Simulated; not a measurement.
**TaRu: 8 runs along one coordinate**

System: TaRu (Cm, 2 atoms in the cell).
Method: DFT PBEsol, scalar-relativistic, plane waves, PAW, no spin polarisation.

The 8 runs differ only in the geometry, by a shift of atoms along one path in a fixed cell. The shift s is measured from run 5: Ru2 moves along the Cartesian direction (0.58, 0.58, 0.58). The structure derives from an entry of the Crystallography Open Database.

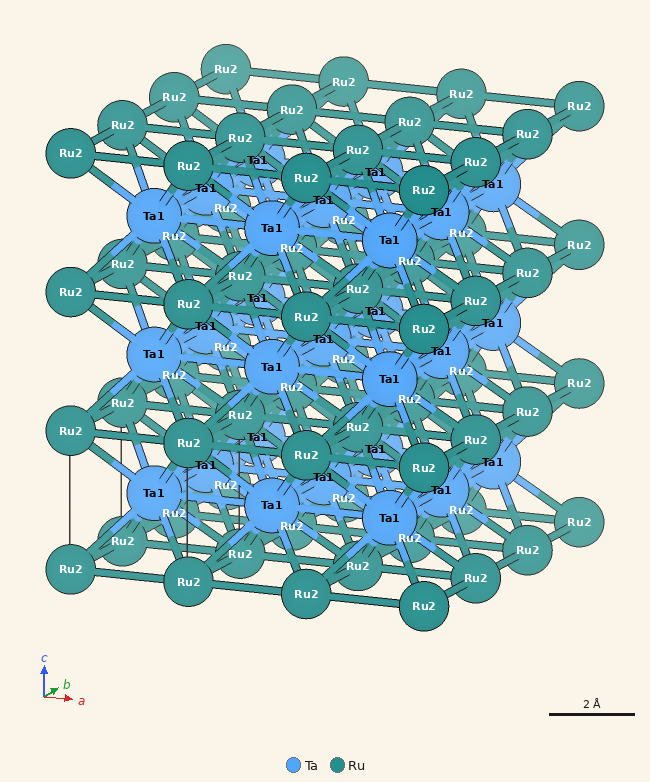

Figure 1. The structure of run 5 (ball-and-stick view of the cell of the calculation, repeated 3 × 3 × 3, seen slightly off an axis; atoms are numbered from 1 in the order of the input). An atom can appear more than once, as a periodic image.

## Input of run 5
```yaml
crystal:
  lattice:
    - [3.053, 0.0, 0.0]
    - [0.0, 3.053, 0.0]
    - [0.0, 0.0, 3.389]
  atoms:
    - { symbol: Ta, position: [0.5, 0.5, 0.5] }
    - { symbol: Ru, position: [0.0070915935, 0.0070915935, 0.0063885025] }
basis:
  ecutwfc: 420
kpoints:
  mp_grid: { grid: [16, 16, 14] }
hamiltonian:
  xc: pbesol
scf:
  occupations: { method: gaussian, width: 0.15 }
output:
  forces: true
  stress: true
  eigenvalues: true
```

Command:
```bash
dft run input.yaml --threads 1 --pin off --max-ram 2560MiB --backend cpu --events-out ev --progress --plain --runs-dir out
```

Run 7 differs from it as follows:
```diff
-    - { symbol: Ru, position: [0.0070915935, 0.0070915935, 0.0063885025] }
+    - { symbol: Ru, position: [0.0141831871, 0.0141831871, 0.0127770051] }
```

## Results, with one run withheld

| run | shift s of Ru2 (Å) | free energy per atom, from the lowest run given (meV) | pressure (GPa) | force along the path (eV/Å) |
| --- | --- | --- | --- | --- |
| 1 | −0.1375 | 12.07 | −4.42 | 0.498 |
| 2 | −0.0875 | 2.84 | −4.98 | 0.243 |
| 3 | −0.0250 | 0.00 | −5.15 | −0.061 |
| 4 | −0.0125 | 0.57 | −5.12 | −0.121 |
| 5 | 0.0000 | 1.51 | −5.06 | −0.182 |
| 6 | 0.0250 | 4.56 | −4.87 | −0.305 |
| 7 | 0.0375 | ? | ? | ? |
| 8 | 0.0500 | 9.16 | −4.60 | −0.433 |

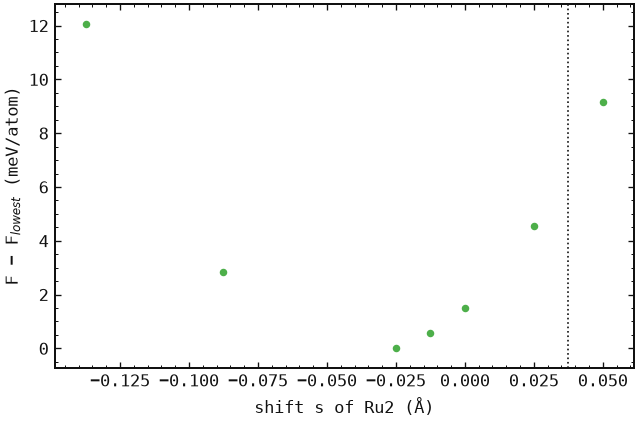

Figure 2. Free energy per atom of the runs given; the dotted line marks run 7.

Fit the runs given and predict run 7.

A cubic polynomial in the coordinate, fitted to the 7 runs given, misses them by at most 0.02 meV per atom. With x = s + 0.0268, it reads F = −0.065914 + 26.396 x + 1223 x² − 50.688 x³ (meV per atom). At run 7 it gives 6.67 meV per atom, and the run itself gives 6.66. The slope of the fit gives a force −dF/ds of −0.366 eV/Å along the path (summed over the atoms that move), and the printed forces give −0.368 eV/Å. The fit has its minimum at s = −0.0376 Å.

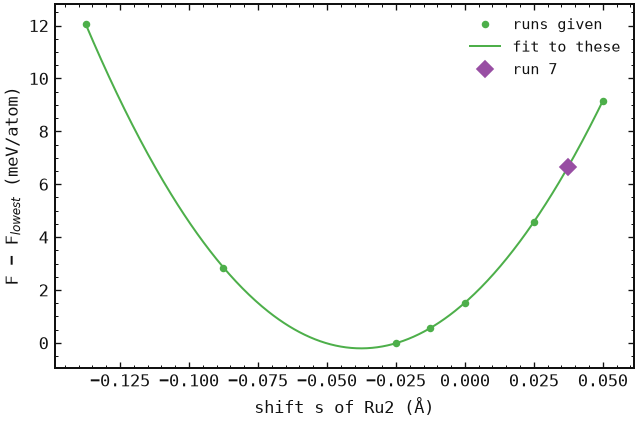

Figure 3. The fit and the withheld run.

## Output, shortened to warnings, some set-up lines, iterations and results (run 7)
```
Basis set: ecut = 420 eV, 643 PW (Γ), exchange–correlation on 48×48×48 points (8 copies of the dense FFT grid, shifted against one another)
Symmetry: 2 space group operations
k-points: 962 of 3584 (time reversal used)
Initial density: superposition of atomic densities (neutral atoms: chi_scale 0, normalization atom), corrected by the library's trained network
[...]
SCF iter   1: F=—  HF=-15623.578076 eV  |F-HF|=—  |Δ(HF+E_count)|=         —  Δρ=9.48e-3  dr2=3.59e-2  ethr=1.77e-3  ⟨swp⟩=5.0  Hψ=74196  notcnv=0
SCF iter   2: F=—  HF=-15623.575646 eV  |F-HF|=—  |Δ(HF+E_count)|=   2.43e-3  Δρ=5.44e-3  dr2=1.34e-2  ethr=1.24e-4  ⟨swp⟩=1.1  Hψ=26104  notcnv=0
SCF iter   3: F=—  HF=-15623.573977 eV  |F-HF|=—  |Δ(HF+E_count)|=   1.67e-3  Δρ=7.94e-4  dr2=2.22e-4  ethr=4.61e-5  ⟨swp⟩=1.3  Hψ=18826  notcnv=0
SCF iter   4: F=—  HF=-15623.573947 eV  |F-HF|=—  |Δ(HF+E_count)|=   2.98e-5  Δρ=1.43e-4  dr2=3.68e-6  ethr=7.66e-7  ⟨swp⟩=2.1  Hψ=30917  notcnv=0
SCF iter   5: F=—  HF=-15623.573951 eV  |F-HF|=—  |Δ(HF+E_count)|=   3.64e-6  Δρ=4.97e-5  dr2=1.35e-6  ethr=1.27e-8  ⟨swp⟩=2.0  Hψ=32233  notcnv=0
SCF iter   6: F=-15623.573950 eV  HF=-15623.573950 eV  |F-HF|=1.44e-8  |Δ(HF+E_count)|=   4.47e-7  Δρ=7.31e-6  dr2=1.83e-8  ethr=3.45e-10  ⟨swp⟩=3.4  Hψ=76772  notcnv=0
SCF 1 converged in 6 iterations: F = -15623.573950 eV  dr2 = 1.83e-8
SCF converged after 6 iterations
Free energy (F): -15623.573950 eV
Harris-Foulkes:  -15623.573950 eV  (|F-HF|=1.44e-8)
Internal energy: -15623.552489 eV  (E = F + TS)
E sigma→0 (E₀):  -15623.563220 eV
Entropy (-TS):   -0.021462 eV (-10.731 meV/atom)
Fermi energy:    21.293826 eV
--- Per-component energies (eV) ---
  E_band       = -175.053099
  E_kinetic    = 880.227898
  E_local      = -1929.089878  (includes V_loc(G=0)·N_el)
  E_nonlocal   = 361.905701
  E_hartree    = 646.136852
  E_xc         = -406.608129
  E_vxc        = -442.670638  (∫ρ·V_xc dr)
  E_paw        = -11671.995957  (= ΣΔE_a)
  E_vpaw       = -337.697621  (= ΣTr[D̂ρ^β])
  E_aug_tail   = -0.000043  (compensation charges beyond the density's cutoff)
  E_ewald      = -3504.595876
  E_core_change = 0.466942  (= ΣΔE_core)
  E_smearing   = -0.021462  (= −TS)
  E_closure    = 0.000000  (closes the sum)
  Σ components = -15623.573950   (vs F -15623.573950, Δ=0.00e0)
--- Forces (eV/Å), atoms counted from 1 ---
  atom   1  Ta     0.21973801     0.21973801     0.19830968
  atom   2  Ru    -0.21975274    -0.21975274    -0.19851012
  max |Σ_I F_I| component: 2.00e-4 eV/Å
--- Stress (GPa, compression-positive) ---
       -5.305757       0.061105       0.056941
        0.061105      -5.305757       0.056941
        0.056941       0.056941      -3.631148
  P = ⅓ Tr σ = -4.7476 GPa (-47.476 kbar)
```

Notes: Spin–orbit coupling is left out, which matters for Ta.

Timing: 8 timed runs behind this (PBEsol single point; inputs of 2 atoms) took 63 to 74 s of wall time each (median 71 s), on one thread of Intel Xeon at 2.5 GHz (Skylake/Cascade Lake). The hosts were shared, so the times are rough. The program was a development build.
